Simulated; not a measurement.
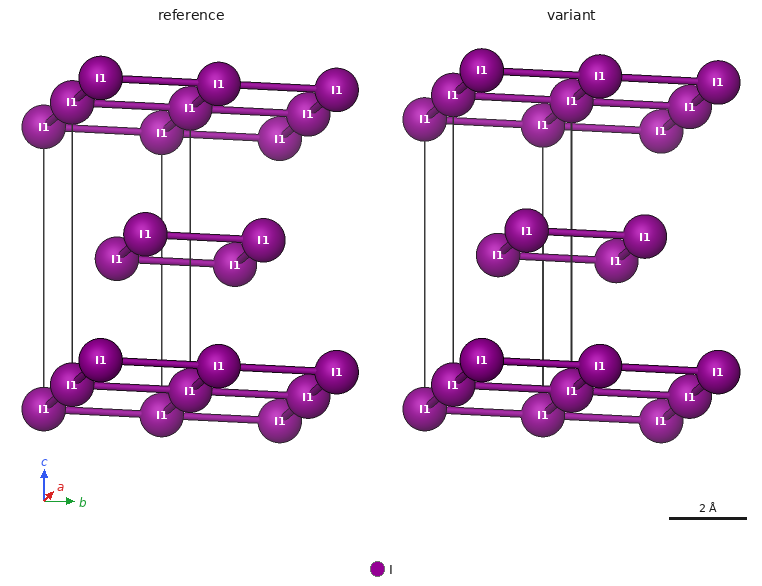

Left: solid I (set up in Fmmm). Right: the same structure after one change, at the same scale. Style: ball-and-stick. Shown: the larger cell on standard axes (2 times the calculation's cell), repeated 2 × 2 × 1 with one cell outlined, from a free direction.

All numbers below come from DFT PBEsol, scalar-relativistic, plane waves, PAW. (plane-wave cutoff 420 eV; k-point mesh 14 × 14 × 14; occupations gaussian; smearing width 0.1 eV; no spin polarisation)

### Which change leads from the left to the right?

The volume is changed by +3.0 %. The cell's shape and the atoms are relaxed at that volume.

### How do the computed properties respond?

The energy rises by 1.0 meV per atom. The pressure goes from 0.0 to −0.3 GPa. Both are metals. Cell: a = b 3.173 → 3.179 Å (+0.2 %), c 7.536 → 7.733 Å (+2.6 %). Volume +3.0 %. The atoms keep their places relative to the cell (all moves are under 0.005 Å). Near-neighbour distances before and after: I–I 3.173 → 3.179 Å. The space group stays Fmmm (No. 69).

Limits of the set-up: an odd number of electrons was run without spin polarisation, which fails if the electron would localise; without a dispersion correction the spacing of layers or molecules that only dispersion holds together is unreliable.

Wall times: PBEsol single point, 57 s; PBEsol fixed-volume relaxation, 64 s. They ran on one thread of virtual AMD Turin (Zen 5). Launch command: `dft run input.yaml --threads 1 --pin off --max-ram 2560MiB --backend cpu --events-out ev --progress --plain --runs-dir out`. The times give a sense of scale, and aren't a controlled comparison. The hosts were shared, so the times are rough. The program was a development build.
